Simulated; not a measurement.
## Band-structure calculation, with input and output: SrIn₂O₄ (part 1 of 2)

SrIn₂O₄ (Pnma, 28 atoms in the cell), computed with DFT PBE, spin-orbit coupling, plane waves, PAW.

The structure derives from an entry of the Crystallography Open Database. Figures and captions count atoms from 1; the log counts them from 0 in places.

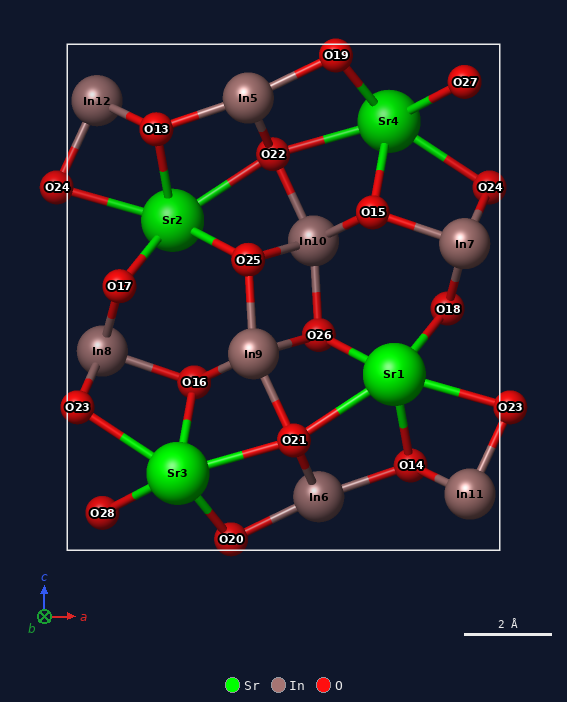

**Figure 1.** The structure (ball-and-stick view of the cell of the calculation, along the b axis; atoms are numbered from 1 in the order of the input).

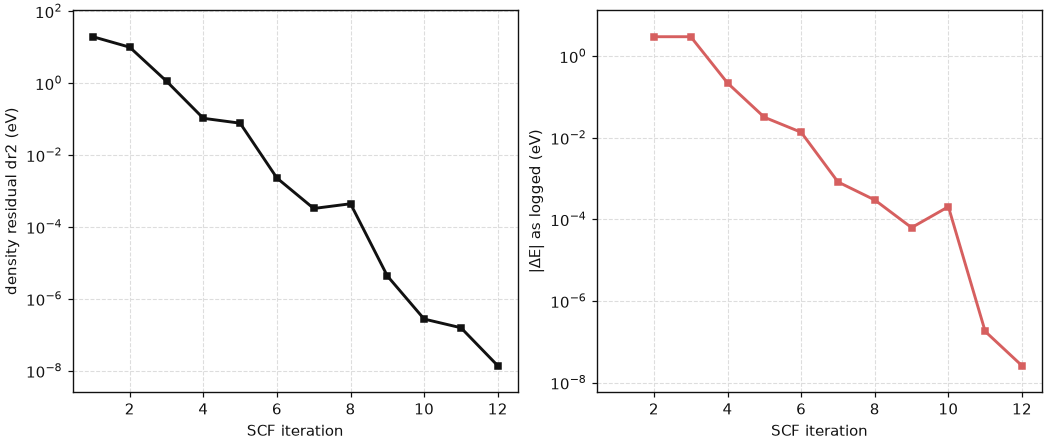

**Figure 2.** Convergence of the self-consistent field: density residual dr2 and size of the energy change against the SCF iteration. The residual falls almost steadily, with no more than small rises.

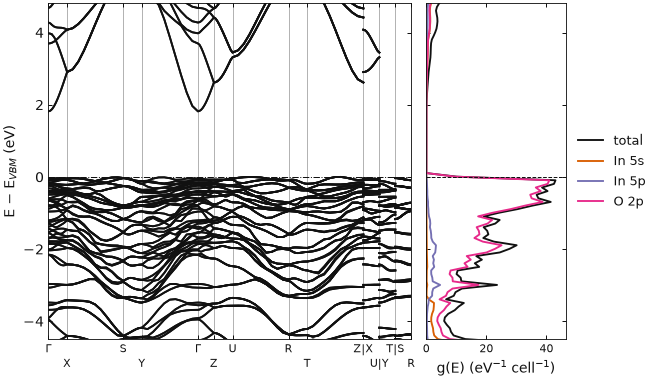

**Figure 3.** Band structure along Γ–X–S–Y–Γ–Z–U–R–T–Z|X–U|Y–T|S–R and density of states (projected on Löwdin-orthogonalised atomic shells), with energies from the valence-band top. There is a gap of 1.82 eV on this path.

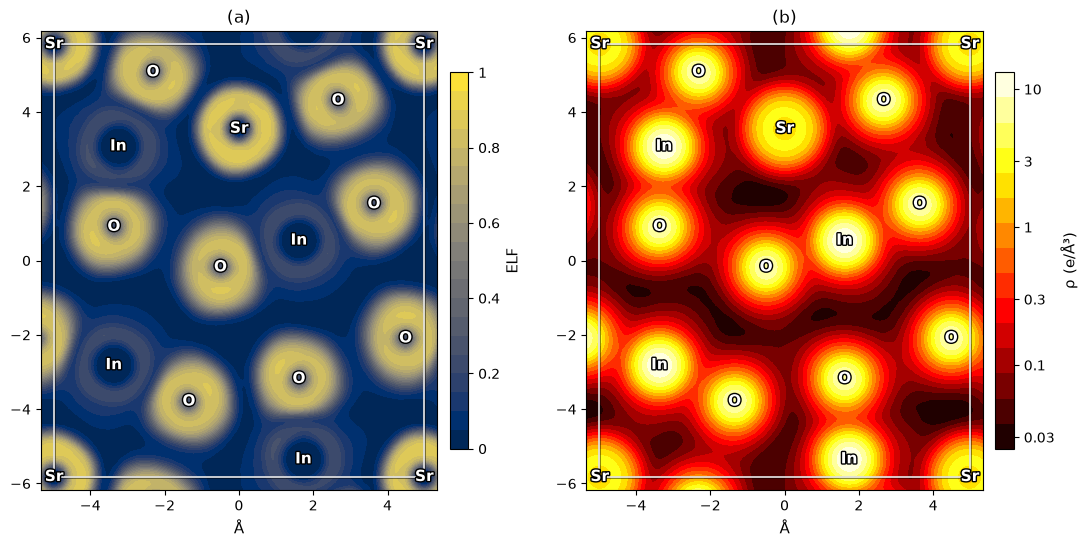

**Figure 4.** (a) ELF; (b) valence pseudo-density on the (010) plane of the conventional cell. Atoms in the plane: Sr, In and O. In–O (2.17 Å): the density is about 0.52 e/Å³ at the midpoint; the ELF is about 0.15 at the midpoint. In–O (2.23 Å): the density is about 0.45 e/Å³ at the midpoint; the ELF is about 0.15 at the midpoint. Away from the nuclei the density in this plane falls to 0.02 e/Å³ at its lowest. The strong features right at Sr lie inside the PAW spheres (semicore, d or f shells) and say nothing about bonding. The fields are those of the smooth PAW valence density.

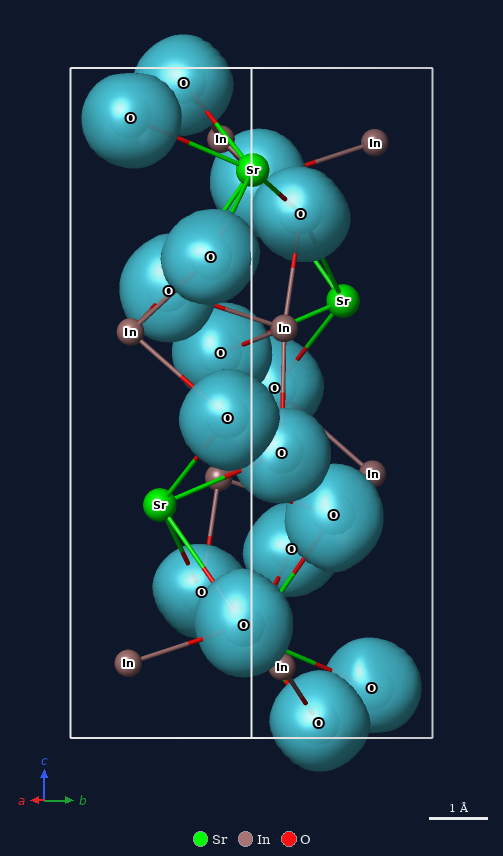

**Figure 5.** Isosurface of the electron localisation function at 0.7 (cyan), seen along [110]. Only the valence region is drawn (cores and ρ < 0.01 e/Å³ removed). Sticks mark near contacts. The outline is the cell set on symmetry axes. Profiles from the grid: In–O (2.17 Å): the ELF is about 0.15 at the midpoint. Sr–O (2.56 Å): the ELF is about 0.10 at the midpoint, which marks a closed-shell, largely ionic contact.

These pictures come from the run below.

**Input file**
```yaml
crystal:
  lattice:
    - [9.9630518734, 0.0, 0.0]
    - [0.0, 3.3179337098, 0.0]
    - [0.0, 0.0, 11.6505884653]
  atoms:
    - { symbol: Sr, position: [0.7560601978, 0.25, 0.347767818] }
    - { symbol: Sr, position: [0.2439398022, 0.75, 0.652232182] }
    - { symbol: Sr, position: [0.2560601978, 0.25, 0.152232182] }
    - { symbol: Sr, position: [0.7439398022, 0.75, 0.847767818] }
    - { symbol: In, position: [0.4185670774, 0.25, 0.8938818806] }
    - { symbol: In, position: [0.5814329226, 0.75, 0.1061181194] }
    - { symbol: In, position: [0.9185670774, 0.25, 0.6061181194] }
    - { symbol: In, position: [0.0814329226, 0.75, 0.3938818806] }
    - { symbol: In, position: [0.430829488, 0.25, 0.3885966192] }
    - { symbol: In, position: [0.569170512, 0.75, 0.6114033808] }
    - { symbol: In, position: [0.930829488, 0.25, 0.1114033808] }
    - { symbol: In, position: [0.069170512, 0.75, 0.8885966192] }
    - { symbol: O, position: [0.2062689897, 0.25, 0.8321214602] }
    - { symbol: O, position: [0.7937310103, 0.75, 0.1678785398] }
    - { symbol: O, position: [0.7062689897, 0.25, 0.6678785398] }
    - { symbol: O, position: [0.2937310103, 0.75, 0.3321214602] }
    - { symbol: O, position: [0.1210500972, 0.25, 0.5220587639] }
    - { symbol: O, position: [0.8789499028, 0.75, 0.4779412361] }
    - { symbol: O, position: [0.6210500972, 0.25, 0.9779412361] }
    - { symbol: O, position: [0.3789499028, 0.75, 0.0220587639] }
    - { symbol: O, position: [0.5239632818, 0.25, 0.2172441846] }
    - { symbol: O, position: [0.4760367182, 0.75, 0.7827558154] }
    - { symbol: O, position: [0.0239632818, 0.25, 0.2827558154] }
    - { symbol: O, position: [0.9760367182, 0.75, 0.7172441846] }
    - { symbol: O, position: [0.4183723393, 0.25, 0.5742809464] }
    - { symbol: O, position: [0.5816276607, 0.75, 0.4257190536] }
    - { symbol: O, position: [0.9183723393, 0.25, 0.9257190536] }
    - { symbol: O, position: [0.0816276607, 0.75, 0.0742809464] }
basis:
  ecutwfc: 420
kpoints:
  mp_grid: { grid: [4, 8, 4] }
  band_path:
    path:
      - [[0.0, 0.0, 0.0], [0.5, 0.0, 0.0], [0.5, 0.5, 0.0], [0.0, 0.5, 0.0], [0.0, 0.0, 0.0], [0.0, 0.0, 0.5], [0.5, 0.0, 0.5], [0.5, 0.5, 0.5], [0.0, 0.5, 0.5], [0.0, 0.0, 0.5]]
      - [[0.5, 0.0, 0.0], [0.5, 0.0, 0.5]]
      - [[0.0, 0.5, 0.0], [0.0, 0.5, 0.5]]
      - [[0.5, 0.5, 0.0], [0.5, 0.5, 0.5]]
    npoints: 10
hamiltonian:
  xc: pbe
scf:
  occupations: { method: gaussian, width: 0.02 }
output:
  forces: true
  stress: true
  eigenvalues: true
  populations: true
  dos: { projected: true, de: 0.02 }
  bader: false
  write_density: true
  write_potential: true
  elf: true
  volumetric_format: npy
magnetization:
  noncollinear: true
  spin_orbit: true
```

Command:
```bash
dft run input.yaml --threads 8 --pin off --max-ram 22528MiB --backend cpu --events-out ev --progress --plain --runs-dir out
```

**The program's output**
```
Engine: dft, aarch64-unknown-linux-gnu
Pseudopotentials: kind: paw_fr
Pseudopotential: Sr, paw_fr, valence charge 10, recommended cutoff 420 eV (normal), Sr.paw#standard-fr
Pseudopotential: In, paw_fr, valence charge 13, recommended cutoff 420 eV (normal), In.paw#standard-fr
Pseudopotential: O, paw_fr, valence charge 6, recommended cutoff 420 eV (normal), O.paw#standard-fr
Functional definition: PBE
  parameter kappa = 0.804
  parameter beta = 0.06672455060314922
  exchange = pbe_x(kappa = kappa, mu = beta*pi^2/3)
  correlation = pbe_c(beta = beta)
non-collinear run that drives no moment, with spin-orbit: no starting moment large enough to seed its density (crystal.atoms[].spin), no starting occupations that ask for one, no magnetisation constraint and no magnetic field, so the semilocal B_xc is pinned to zero
Crystal: 28 atoms, lattice volume = 385.131 Å³
Basis set: ecut = 420 eV, 7581 PW (Γ), exchange–correlation on 144×48×160 points (8 copies of the dense FFT grid, shifted against one another)
Bands: 296, of which v1, the nominal top of the filled ones, is band 240 counted from 1 (239 counted from 0)
Symmetry: 8 space group operations + 8 with time reversal
Magnetic group: BNS 62.442 (UNI 540), of the structure as read, at distance tolerance 7.3e-5 Å
k-points: 45 of 128
Projection manifold: j_resolved (fully-relativistic pseudo-atomic orbitals)
Non-local potential: Sr, projectors of the file, l = 0: 3, l = 1: 4, l = 2: 4
Non-local potential: In, projectors of the file, l = 0: 2, l = 1: 4, l = 2: 4, l = 3: 4
Non-local potential: O, projectors of the file, l = 0: 2, l = 1: 4, l = 2: 2
PAW form: soft (Blöchl's): semilocal exchange-correlation on the pseudo side does not see the compensation charge
PAW one-centre angular grid: Sr, 110 points (default); XC on 64 Gauss nodes
PAW one-centre angular grid: In, 590 points (default); XC on 64 Gauss nodes
PAW one-centre angular grid: O, 110 points (default); XC on 64 Gauss nodes
Initial density: superposition of atomic densities (chi_scale 0.1, normalization cell, long waves kept (reshape's long-wave potential 0.03 eV rms))
Initial wavefunctions: pseudopotential atomic-orbital guess
Functional: x = pbe(κ = 0.804, μ = 0.2195149727645171), c = pbe(β = 0.06672455060314922)
SCF iter   1: F=—  HF=-68077.430738 eV  |F-HF|=—  |Δ(HF+E_count)|=         —  Δρ=6.56e-2  dr2=1.95e1  dr2_m=0.00e0 (ungated)  ethr=3.10e-3  |M|=0.00e0 ∫|m|=0.00e0 μB  |m|>n=0.0e0 m-floor=0.0e0 τ_xc=0.0e0  β_m=0.30  ⟨swp⟩=8.0  Hψ=38508  notcnv=0  defer=606
preconditioner: auto → Resta (q_TF=auto, 2.521 Å⁻¹)  ε∞=4.7  [insulator: Δε(μ)=1.617 eV  Ē_g=15.048 eV  σ=0.020 eV  W_gap=1.00  n_scr=112 (ndim 8)  ℏωp=28.8 eV  f_vac=0.000  D(μ)=0.00/eV (n_scr^D=0)  ε∞_Penn≈4.7]
spin=Noncollinear: Resta preconditioning applied to the charge; magnetization (m_x, m_y, m_z) channels mix plain (no charge-response kernel on spin).
SCF iter   2: F=—  HF=-68074.435953 eV  |F-HF|=—  |Δ(HF+E_count)|=    2.99e0  Δρ=4.43e-2  dr2=9.97e0  dr2_m=0.00e0 (ungated)  ethr=3.10e-3  |M|=0.00e0 ∫|m|=0.00e0 μB  |m|>n=0.0e0 m-floor=0.0e0 τ_xc=0.0e0  β_m=0.64  ⟨swp⟩=2.2  Hψ=7867  notcnv=0  defer=2222
SCF iter   3: F=—  HF=-68071.441068 eV  |F-HF|=—  |Δ(HF+E_count)|=    2.99e0  Δρ=1.81e-2  dr2=1.13e0  dr2_m=0.00e0 (ungated)  ethr=3.10e-3  |M|=0.00e0 ∫|m|=0.00e0 μB  |m|>n=0.0e0 m-floor=0.0e0 τ_xc=0.0e0  β_m=0.57  ⟨swp⟩=3.2  Hψ=12120  notcnv=0  defer=2214
SCF iter   4: F=—  HF=-68071.222283 eV  |F-HF|=—  |Δ(HF+E_count)|=   2.19e-1  Δρ=5.37e-3  dr2=1.05e-1  dr2_m=0.00e0 (ungated)  ethr=4.69e-4  |M|=0.00e0 ∫|m|=0.00e0 μB  |m|>n=0.0e0 m-floor=0.0e0 τ_xc=0.0e0  β_m=0.79  ⟨swp⟩=2.8  Hψ=9525  notcnv=0  defer=2182
SCF iter   5: F=—  HF=-68071.254019 eV  |F-HF|=—  |Δ(HF+E_count)|=   3.17e-2  Δρ=4.79e-3  dr2=7.68e-2  dr2_m=0.00e0 (ungated)  ethr=4.38e-5  |M|=0.00e0 ∫|m|=0.00e0 μB  |m|>n=0.0e0 m-floor=0.0e0 τ_xc=0.0e0  β_m=0.64  ⟨swp⟩=3.0  Hψ=11154  notcnv=0  defer=2182
SCF iter   6: F=—  HF=-68071.240450 eV  |F-HF|=—  |Δ(HF+E_count)|=   1.36e-2  Δρ=8.15e-4  dr2=2.29e-3  dr2_m=0.00e0 (ungated)  ethr=3.20e-5  |M|=0.00e0 ∫|m|=0.00e0 μB  |m|>n=0.0e0 m-floor=0.0e0 τ_xc=0.0e0  β_m=0.77  ⟨swp⟩=2.5  Hψ=8536  notcnv=0  defer=2182
SCF iter   7: F=—  HF=-68071.241274 eV  |F-HF|=—  |Δ(HF+E_count)|=   8.24e-4  Δρ=2.86e-4  dr2=3.26e-4  dr2_m=0.00e0 (ungated)  ethr=9.53e-7  |M|=0.00e0 ∫|m|=0.00e0 μB  |m|>n=0.0e0 m-floor=0.0e0 τ_xc=0.0e0  β_m=0.89  ⟨swp⟩=2.0  Hψ=10590  notcnv=0  defer=2182
SCF iter   8: F=—  HF=-68071.241572 eV  |F-HF|=—  |Δ(HF+E_count)|=   2.98e-4  Δρ=3.63e-4  dr2=4.41e-4  dr2_m=0.00e0 (ungated)  ethr=1.36e-7  |M|=0.00e0 ∫|m|=0.00e0 μB  |m|>n=0.0e0 m-floor=0.0e0 τ_xc=0.0e0  β_m=0.67  ⟨swp⟩=2.0  Hψ=10789  notcnv=0  defer=2182
SCF iter   9: F=—  HF=-68071.241509 eV  |F-HF|=—  |Δ(HF+E_count)|=   6.26e-5  Δρ=3.64e-5  dr2=4.33e-6  dr2_m=0.00e0 (ungated)  ethr=1.36e-7  |M|=0.00e0 ∫|m|=0.00e0 μB  |m|>n=0.0e0 m-floor=0.0e0 τ_xc=0.0e0  β_m=0.84  ⟨swp⟩=2.0  Hψ=10649  notcnv=0  defer=2182
SCF iter  10: F=—  HF=-68071.241713 eV  |F-HF|=—  |Δ(HF+E_count)|=   2.04e-4  Δρ=8.19e-6  dr2=2.74e-7  dr2_m=0.00e0 (ungated)  ethr=1.80e-9  |M|=0.00e0 ∫|m|=0.00e0 μB  |m|>n=0.0e0 m-floor=0.0e0 τ_xc=0.0e0  β_m=0.91  ⟨swp⟩=2.0  Hψ=11756  notcnv=0  defer=2182
SCF iter  11: F=—  HF=-68071.241713 eV  |F-HF|=—  |Δ(HF+E_count)|=   1.79e-7  Δρ=7.00e-6  dr2=1.57e-7  dr2_m=0.00e0 (ungated)  ethr=4.17e-11  |M|=0.00e0 ∫|m|=0.00e0 μB  |m|>n=0.0e0 m-floor=0.0e0 τ_xc=0.0e0  β_m=0.75  ⟨swp⟩=19.8  Hψ=61418  notcnv=0
SCF iter  12: F=-68071.241713 eV  HF=-68071.241713 eV  |F-HF|=6.26e-10  |Δ(HF+E_count)|=   2.58e-8  Δρ=2.05e-6  dr2=1.38e-8  dr2_m=0.00e0 (ungated)  ethr=4.17e-11  |M|=0.00e0 ∫|m|=0.00e0 μB  |m|>n=0.0e0 m-floor=0.0e0 τ_xc=0.0e0  ⟨swp⟩=8.0  Hψ=40984  notcnv=0
SCF 1 converged in 12 iterations: F = -68071.241713 eV  dr2 = 1.38e-8
  greatest PAW one-centre occupation: 0.989 electrons in one spin orbital (limit 2), on the In atom at site 6 (counted from 0), in its partial waves of l = 2
NSCF: frozen V_eff on 124 k-points
WARN: pass on a band path, mesh or list of k-points: the 124 k-points are solved 64 at a time at the most, because the 19.20 GiB of host memory that the pass is priced against does not hold them all with the solver's workspace as planned. The pass can take longer, above all where fewer k-points are solved at a time than the run has threads. As a rule a larger memory budget leaves room for more at once. The budget is what a run with no `--max-ram-frac` typed is planned for, 0.8 of the host's memory or its container's limit. More memory there lifts it, and so does a share over 0.88 that is typed (of such a share the budget is ten elevenths): it raises the run's memory maximum, which was set by `hard-limit-fraction`, `--max-ram-frac`'s share of the host's memory or its container's limit, at most the whole, as far as the next of its terms, where there is one: `probe`, the memory found free on the host or within its container's limit (plus what this process already holds); `override`, `--max-ram` where it is given. Any share over 0.8 that is typed lifts the line past which a step that moves the results is taken, a check withheld or the run refused, where the run's maximum is over that line (a solve whose refusal would end the run behind finished work has the maximum for that line already, as a rule); one under the present maximum lowers that maximum, and the budget with it
SCF converged after 12 iterations
Magnetization: |M| = 0.0000 μB,  M = (+0.0000, +0.0000, +0.0000) μB
Absolute magnetization: 0.0000 μB (∫|m|)
  site 0: m = (+0.0000, +0.0000, +0.0000) μB, |m| = 0.0000 μB  (R = 1.06 Å)
  site 1: m = (+0.0000, +0.0000, +0.0000) μB, |m| = 0.0000 μB  (R = 1.06 Å)
  site 2: m = (+0.0000, +0.0000, +0.0000) μB, |m| = 0.0000 μB  (R = 1.06 Å)
  site 3: m = (+0.0000, +0.0000, +0.0000) μB, |m| = 0.0000 μB  (R = 1.06 Å)
  site 4: m = (+0.0000, +0.0000, +0.0000) μB, |m| = 0.0000 μB  (R = 0.90 Å)
  site 5: m = (+0.0000, +0.0000, +0.0000) μB, |m| = 0.0000 μB  (R = 0.90 Å)
  site 6: m = (+0.0000, +0.0000, +0.0000) μB, |m| = 0.0000 μB  (R = 0.90 Å)
  site 7: m = (+0.0000, +0.0000, +0.0000) μB, |m| = 0.0000 μB  (R = 0.90 Å)
  site 8: m = (+0.0000, +0.0000, +0.0000) μB, |m| = 0.0000 μB  (R = 0.89 Å)
  site 9: m = (+0.0000, +0.0000, +0.0000) μB, |m| = 0.0000 μB  (R = 0.89 Å)
  site 10: m = (+0.0000, +0.0000, +0.0000) μB, |m| = 0.0000 μB  (R = 0.89 Å)
  site 11: m = (+0.0000, +0.0000, +0.0000) μB, |m| = 0.0000 μB  (R = 0.89 Å)
  site 12: m = (+0.0000, +0.0000, +0.0000) μB, |m| = 0.0000 μB  (R = 0.92 Å)
  site 13: m = (+0.0000, +0.0000, +0.0000) μB, |m| = 0.0000 μB  (R = 0.92 Å)
  site 14: m = (+0.0000, +0.0000, +0.0000) μB, |m| = 0.0000 μB  (R = 0.92 Å)
  site 15: m = (+0.0000, +0.0000, +0.0000) μB, |m| = 0.0000 μB  (R = 0.92 Å)
  site 16: m = (+0.0000, +0.0000, +0.0000) μB, |m| = 0.0000 μB  (R = 0.93 Å)
  site 17: m = (+0.0000, +0.0000, +0.0000) μB, |m| = 0.0000 μB  (R = 0.93 Å)
  site 18: m = (+0.0000, +0.0000, +0.0000) μB, |m| = 0.0000 μB  (R = 0.93 Å)
  site 19: m = (+0.0000, +0.0000, +0.0000) μB, |m| = 0.0000 μB  (R = 0.93 Å)
  site 20: m = (+0.0000, +0.0000, +0.0000) μB, |m| = 0.0000 μB  (R = 0.90 Å)
  site 21: m = (+0.0000, +0.0000, +0.0000) μB, |m| = 0.0000 μB  (R = 0.90 Å)
  site 22: m = (+0.0000, +0.0000, +0.0000) μB, |m| = 0.0000 μB  (R = 0.90 Å)
  site 23: m = (+0.0000, +0.0000, +0.0000) μB, |m| = 0.0000 μB  (R = 0.90 Å)
  site 24: m = (+0.0000, +0.0000, +0.0000) μB, |m| = 0.0000 μB  (R = 0.89 Å)
  site 25: m = (+0.0000, +0.0000, +0.0000) μB, |m| = 0.0000 μB  (R = 0.89 Å)
  site 26: m = (+0.0000, +0.0000, +0.0000) μB, |m| = 0.0000 μB  (R = 0.89 Å)
  site 27: m = (+0.0000, +0.0000, +0.0000) μB, |m| = 0.0000 μB  (R = 0.89 Å)
Free energy (F): -68071.241713 eV
Harris-Foulkes:  -68071.241713 eV  (|F-HF|=6.26e-10)
Internal energy: -68071.241713 eV  (E = F + TS)
E sigma→0 (E₀):  -68071.241713 eV
Fermi energy:    9.666742 eV
--- Per-component energies (eV) ---
  E_band       = -150.208998
  E_kinetic    = 5743.517564
  E_local      = -15375.749310  (includes V_loc(G=0)·N_el)
  E_nonlocal   = 4545.345255
  E_hartree    = 5554.694513
  E_xc         = -3591.877101
  E_vxc        = -2946.425421  (∫ρ·V_xc dr)
  E_paw        = -46608.950089  (= ΣΔE_a)
  E_vpaw       = -3226.324459  (= ΣTr[D̂ρ^β])
  E_aug_tail   = 0.038695  (compensation charges beyond the density's cutoff)
  E_ewald      = -18338.261241
  E_smearing   = -0.000000  (= −TS)
  E_closure    = -0.000000  (closes the sum)
  Σ components = -68071.241713   (vs F -68071.241713, Δ=0.00e0)
```

The PBE single point with spin-orbit coupling behind this (28 atoms in its input) took 36 min of wall time on 8 threads of Arm Neoverse V1. The machine was shared, so the time is rough. The program was a development build.
